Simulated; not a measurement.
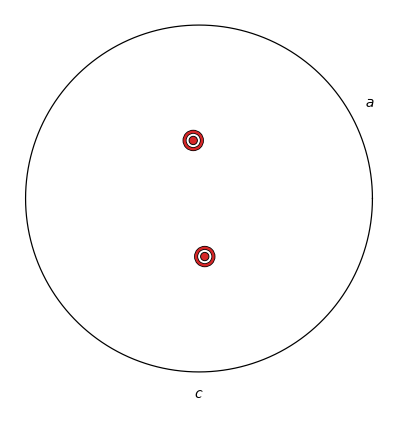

Stereographic projection: filled dots lie in the upper hemisphere, open rings in the lower. The b axis points at the viewer. The poles are all faces of one general form. Computed from the symmetry operations of a computed or model structure of composition CaGa4.

> Identify the point group and its elements.

2/m (C2h), order 4, monoclinic system: one twofold axis, one mirror plane, an inversion centre.

> Can such a crystal be piezoelectric, pyroelectric or chiral?

It is centrosymmetric, so neither piezoelectric nor pyroelectric; it is not chiral.

Cost: the r2SCAN cell relaxation behind this (5 atoms in its input) took 13 min (wall time) on one thread of Arm Neoverse V1. The host was shared, so the time is rough. The program was a development build.
